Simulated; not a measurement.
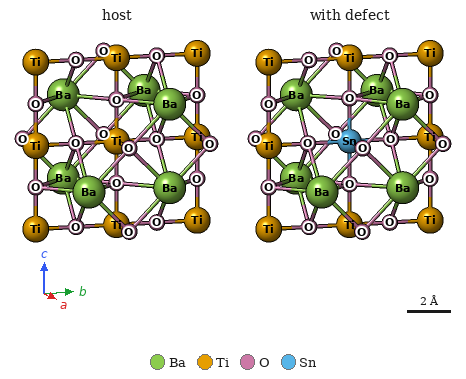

Left: perfect BaTiO3. Right: the same region with one point defect, after relaxing the atoms in a supercell of 20 sites. A ball-and-stick model of the atoms within 5.7 Å of one point, in a slice 5.0 Å thick across the line of sight, seen slightly off an axis.

Computed with DFT, PBE, plane-wave PAW, default files, scalar-relativistic. Set-up: plane-wave cutoff 420 eV; k-point mesh 3 × 3 × 3; occupations fermi dirac; smearing width 0.01 eV; no spin polarisation. The axes drawn are those of the host's conventional cell.

Which defect is it?

A titanium atom is replaced by tin.

The charge state of the cell is 0.

How does the lattice respond?

In the host the Ti atom has 6 O at 2.00 Å; the Sn atom ends with 6 O at 2.06 Å. Of the host's atoms, an oxygen atom moves furthest from its site, by 0.06 Å. Relaxing the atoms from the host's sites lowers the energy by 0.32 eV.

Limits of the set-up: the periodic images lie only 6.9 Å apart, so the values are limited by the cell's size.

Time and hardware: the run behind this (20 atoms in its input) needed 31 s of wall time on one thread of Arm Neoverse V2, with a peak memory of 0.7 GiB. The machine was shared with other jobs. The program was a development build.
